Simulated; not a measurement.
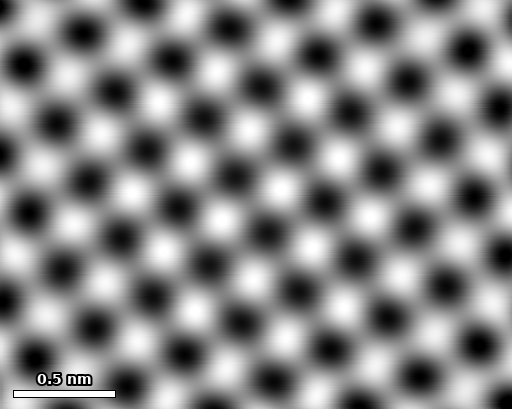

Phase-contrast TEM-like image of BaIF (P4/nmm, No. 129). Simulated in the weak-phase-object approximation with neutral-atom potentials: 200 kV, Cs = 1.20 mm, defocus −658 Å (negative is underfocus), defocus spread 30 Å, aperture 0.41 1/Å. A slight drift was added. Structure used: the geometry relaxed with DFT, PAW plane waves, pbe.

```yaml
crystal:
  lattice:
    - [4.64977, 0.00000, 0.00000]
    - [0.00000, 4.64977, 0.00000]
    - [0.00000, 0.00000, 8.38029]
  atoms:
    - { symbol: Ba, position: [0.50000, 0.00000, 0.16623] }
    - { symbol: Ba, position: [0.00000, 0.50000, 0.83377] }
    - { symbol: I, position: [0.50000, 0.00000, 0.65508] }
    - { symbol: I, position: [0.00000, 0.50000, 0.34492] }
    - { symbol: F, position: [0.00000, 0.00000, 0.00000] }
    - { symbol: F, position: [0.50000, 0.50000, 0.00000] }
```

**Along which zone axis is the crystal seen: [110], [211], [201] or [001]? (Directions equivalent by symmetry count as one.)**

[001]. The projected cells are 3.29 × 8.38 Å, 90° for [110]; 3.34 × 4.36 Å, 111° for [211]; 3.11 × 4.65 Å, 90° for [201]; 3.29 × 3.29 Å, 90° for [001], and the image repeats as the [001] one does.

The run behind this (6 atoms in its input) took 86 s (wall time) on 2 threads of AMD EPYC 7R13 (Zen 3). The command was `dft run input.yaml --threads 2 --pin off --max-ram 3584MiB --backend cpu --events-out ev --progress --plain --runs-dir out`. The host was shared, and the program was a development build.
